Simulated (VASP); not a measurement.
Run report: BaTiO3, geometry relaxation (part 4 of 4)

Continued. System: BaTiO3 (Amm2, 5 atoms in the cell). Method: Kohn-Sham DFT of a periodic cell, LDA, VASP PAW LDA potentials, recommended, no spin polarisation (VASP 6.6.1); cutoff 520 eV, 8×8×8 k-mesh, Gaussian smearing of 0.02 eV. The structure derives from an entry of the Crystallography Open Database.

Geometry of the input (Å; fractional positions):
```
3.9855  0.0000  0.0000
0.0000  2.8369  2.8451
0.0000  -2.8369  2.8451
Ba 0.0000  0.0000  0.0000
Ti 0.5000  0.5124  0.5124
O  0.0000  0.4874  0.4874
O  0.5000  0.5052  0.9918
O  0.5000  0.9918  0.5052
```

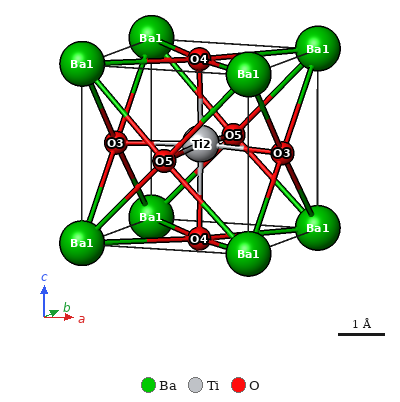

**Figure 1.** The geometry at step 17 of the log (ball-and-stick view of the cell of the calculation, seen slightly off an axis; atoms are numbered from 1 in the order of the input).

### Trajectory as extended XYZ, continued
```
5
Lattice="3.9408 0.0000 0.0000 0.0000 2.8056 2.8095 0.0000 -2.8056 2.8095" Properties=species:S:1:pos:R:3:forces:R:3 step=12 energy=-44.16730
Ba    0.0000    0.0000    0.0235    0.0000   0.0000   0.0092
Ti    1.9704    0.0000    2.8921    0.0000   0.0000   0.0038
O     0.0000    0.0000    2.7765    0.0000   0.0000  -0.0064
O     1.9704   -1.3864    4.1690    0.0000   0.0044  -0.0033
O     1.9704    1.3864    4.1690    0.0000  -0.0044  -0.0033
5
Lattice="3.9410 0.0000 0.0000 0.0000 2.8053 2.8095 0.0000 -2.8053 2.8095" Properties=species:S:1:pos:R:3:forces:R:3 step=13 energy=-44.16730
Ba    0.0000    0.0000    0.0237    0.0000   0.0000   0.0065
Ti    1.9705    0.0000    2.8917    0.0000   0.0000   0.0061
O     0.0000    0.0000    2.7764    0.0000   0.0000  -0.0060
O     1.9705   -1.3862    4.1691    0.0000   0.0034  -0.0033
O     1.9705    1.3862    4.1691    0.0000  -0.0034  -0.0033
5
Lattice="3.9409 0.0000 0.0000 0.0000 2.8056 2.8095 0.0000 -2.8056 2.8095" Properties=species:S:1:pos:R:3:forces:R:3 step=14 energy=-44.16730
Ba    0.0000    0.0000    0.0235    0.0000   0.0000   0.0086
Ti    1.9704    0.0000    2.8921    0.0000   0.0000   0.0043
O     0.0000    0.0000    2.7765    0.0000   0.0000  -0.0064
O     1.9704   -1.3863    4.1690    0.0000   0.0043  -0.0033
O     1.9704    1.3863    4.1690    0.0000  -0.0043  -0.0033
5
Lattice="3.9404 0.0000 0.0000 0.0000 2.8058 2.8102 0.0000 -2.8058 2.8102" Properties=species:S:1:pos:R:3:forces:R:3 step=15 energy=-44.16732
Ba    0.0000    0.0000    0.0240    0.0000   0.0000   0.0066
Ti    1.9702    0.0000    2.8932    0.0000   0.0000   0.0056
O     0.0000    0.0000    2.7768    0.0000   0.0000  -0.0062
O     1.9702   -1.3862    4.1698    0.0000   0.0034  -0.0030
O     1.9702    1.3862    4.1698    0.0000  -0.0034  -0.0030
5
Lattice="3.9392 0.0000 0.0000 0.0000 2.8064 2.8123 0.0000 -2.8064 2.8123" Properties=species:S:1:pos:R:3:forces:R:3 step=16 energy=-44.16732
Ba    0.0000    0.0000    0.0253    0.0000   0.0000   0.0004
Ti    1.9696    0.0000    2.8967    0.0000   0.0000   0.0093
O     0.0000    0.0000    2.7778    0.0000   0.0000  -0.0057
O     1.9696   -1.3858    4.1722    0.0000   0.0006  -0.0020
O     1.9696    1.3858    4.1722    0.0000  -0.0006  -0.0020
5
Lattice="3.9397 0.0000 0.0000 0.0000 2.8061 2.8115 0.0000 -2.8061 2.8115" Properties=species:S:1:pos:R:3:forces:R:3 step=17 energy=-44.16733
Ba    0.0000    0.0000    0.0248    0.0000   0.0000   0.0027
Ti    1.9698    0.0000    2.8953    0.0000   0.0000   0.0080
O     0.0000    0.0000    2.7775    0.0000   0.0000  -0.0059
O     1.9698   -1.3859    4.1713    0.0000   0.0017  -0.0024
O     1.9698    1.3859    4.1713    0.0000  -0.0017  -0.0024
5
Lattice="3.9394 0.0000 0.0000 0.0000 2.8061 2.8115 0.0000 -2.8061 2.8115" Properties=species:S:1:pos:R:3:forces:R:3 step=18 energy=-44.16733
Ba    0.0000    0.0000    0.0250    0.0000   0.0000   0.0014
Ti    1.9697    0.0000    2.8957    0.0000   0.0000   0.0056
O     0.0000    0.0000    2.7772    0.0000   0.0000  -0.0052
O     1.9697   -1.3857    4.1711    0.0000  -0.0003  -0.0009
O     1.9697    1.3857    4.1711    0.0000   0.0003  -0.0009
5
Lattice="3.9390 0.0000 0.0000 0.0000 2.8060 2.8115 0.0000 -2.8060 2.8115" Properties=species:S:1:pos:R:3:forces:R:3 step=19 energy=-44.16733
Ba    0.0000    0.0000    0.0254    0.0000   0.0000  -0.0001
Ti    1.9695    0.0000    2.8961    0.0000   0.0000   0.0032
O     0.0000    0.0000    2.7768    0.0000   0.0000  -0.0045
O     1.9695   -1.3855    4.1709    0.0000  -0.0023   0.0007
O     1.9695    1.3855    4.1709    0.0000   0.0023   0.0007
5
Lattice="3.9392 0.0000 0.0000 0.0000 2.8061 2.8114 0.0000 -2.8061 2.8114" Properties=species:S:1:pos:R:3:forces:R:3 step=20 energy=-44.16734
Ba    0.0000    0.0000    0.0254    0.0000   0.0000  -0.0001
Ti    1.9696    0.0000    2.8961    0.0000   0.0000   0.0020
O     0.0000    0.0000    2.7766    0.0000   0.0000  -0.0032
O     1.9696   -1.3856    4.1707    0.0000  -0.0017   0.0007
O     1.9696    1.3856    4.1707    0.0000   0.0017   0.0007
5
Lattice="3.9397 0.0000 0.0000 0.0000 2.8065 2.8110 0.0000 -2.8065 2.8110" Properties=species:S:1:pos:R:3:forces:R:3 step=21 energy=-44.16734
Ba    0.0000    0.0000    0.0255    0.0000   0.0000   0.0000
Ti    1.9698    0.0000    2.8960    0.0000   0.0000  -0.0005
O     0.0000    0.0000    2.7759    0.0000   0.0000  -0.0001
O     1.9698   -1.3858    4.1701    0.0000   0.0002   0.0003
O     1.9698    1.3858    4.1701    0.0000  -0.0002   0.0003
```

### Results in brief

```json
{"quantity": "outcome", "value": "converged"}
{"quantity": "space group (tolerance 0.01 Å)", "value": "Amm2 (38)"}
{"quantity": "electrons treated", "value": "40"}
{"quantity": "free energy", "value": "−44.1673 eV"}
{"quantity": "Fermi energy", "value": "3.949 eV"}
{"quantity": "gap on the k-point mesh", "value": "1.94 eV"}
{"quantity": "pressure", "value": "0.00 GPa"}
{"quantity": "final volume", "value": "62.16 Å³"}
{"quantity": "largest force (length of the vector) at the end", "value": "0.001 eV/Å"}
{"quantity": "final cell", "value": "a = 3.940 Å, b = 3.972 Å, c = 3.972 Å, α = 89.91°, β = 90.00°, γ = 90.00°"}
{"quantity": "hardware", "value": "8 threads of Intel Xeon (Granite Rapids), 360 GiB of memory available, shared host"}
{"quantity": "wall time", "value": "4.3 min (CPU time 33 min)"}
{"quantity": "peak memory", "value": "0.28 GiB"}
```
